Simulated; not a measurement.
System: CO on a slab of content GaN.

Starting cell:
```yaml
crystal:
  lattice:
    - [3.18260, 0.00000, 0.00000]
    - [-1.59130, 2.75620, 0.00000]
    - [0.00000, 0.00000, 25.41800]
  atoms:
    - { symbol: N, position: [0.33333, 0.66667, 0.33441] }
    - { symbol: Ga, position: [0.66667, 0.33333, 0.35958] }
    - { symbol: N, position: [0.66667, 0.33333, 0.43641] }
    - { symbol: Ga, position: [0.33333, 0.66667, 0.46158] }
    - { symbol: N, position: [0.33333, 0.66667, 0.54101] }
    - { symbol: Ga, position: [0.66667, 0.33333, 0.56280] }
    - { symbol: N, position: [0.66667, 0.33333, 0.64348] }
    - { symbol: Ga, position: [0.33333, 0.66667, 0.66583] }
```

Calculation: adsorption at several starting sites on a slab cut from the named crystal, one adsorbate a surface cell, the lower planes held, the adsorption energy counts from the clean slab and the free, spin-polarised adsorbate, negative where bound, plane waves with PAW datasets, Γ-centred k mesh. Level: PBEsol, no spin polarisation.

crystal formula GaN; crystal space group number 186; Miller index h 0; Miller index k 0; Miller index l 1; top plane Ga; bottom plane N; planes 8; surface cell (1, 1); slab thickness as cut 8.42 Å; vacuum 17 Å; surface area 8.772 Å²; wave cutoff 420 eV; k mesh 9×9×1; occupations Gaussian; smearing width 0.05 eV; boundary dipole corrected; adsorbate CO.

Sites are named by a rule of distances and placed in fractions of the cell vectors a and b; the slab's top layers relax too; key: 1 = top site at (0.33, 0.67); 2 = hollow site at (0.00, 0.00); 3 = bridge site at (0.00, 0.50).

What does the calculation give for the adsorption energy of each starting site?

The adsorbate slid sideways from no. 3 (by 0.9 Å). Among these starts the lowest are no. 1 and no. 3, which are equal within what the calculation resolves; no. 2 is 0.138 eV higher.

| starting site | adsorption energy (eV) | height over highest slab atom (Å) | lateral move (Å) | dipole change (e Å) |
| --- | --- | --- | --- | --- |
| no. 1 | −0.880 | 2.053 | 0.0 | −0.053 |
| no. 2 | −0.742 | 1.838 | 0.0 | −0.097 |
| no. 3 | −0.880 | 2.051 | 0.9 | −0.053 |

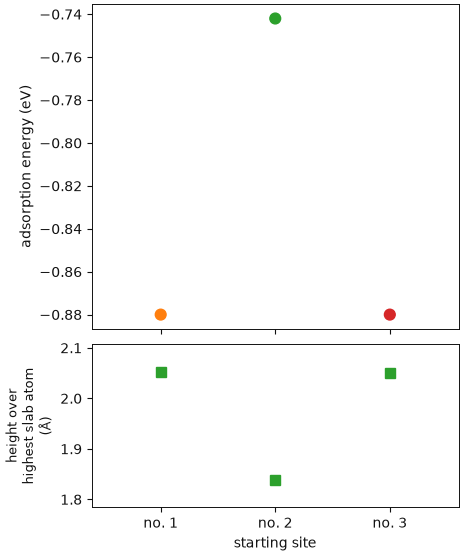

Caveats: coarse k mesh; no spin polarisation, a magnetic state may lie lower; xc potential rough in thin density.

Time and hardware: 4 timed runs behind this (PBEsol relaxation; inputs of 8 to 10 atoms) took 14 s to 3.2 min of wall time each, on 2 threads of AMD EPYC 9R45 (Zen 5) or Intel Xeon Platinum 8259CL (Skylake/Cascade Lake). Launch command: `dft run input.yaml --threads 2 --pin off --max-ram 5120MiB --backend cpu --events-out ev --progress --plain --runs-dir out`. The hosts were shared, and the program was a development build.
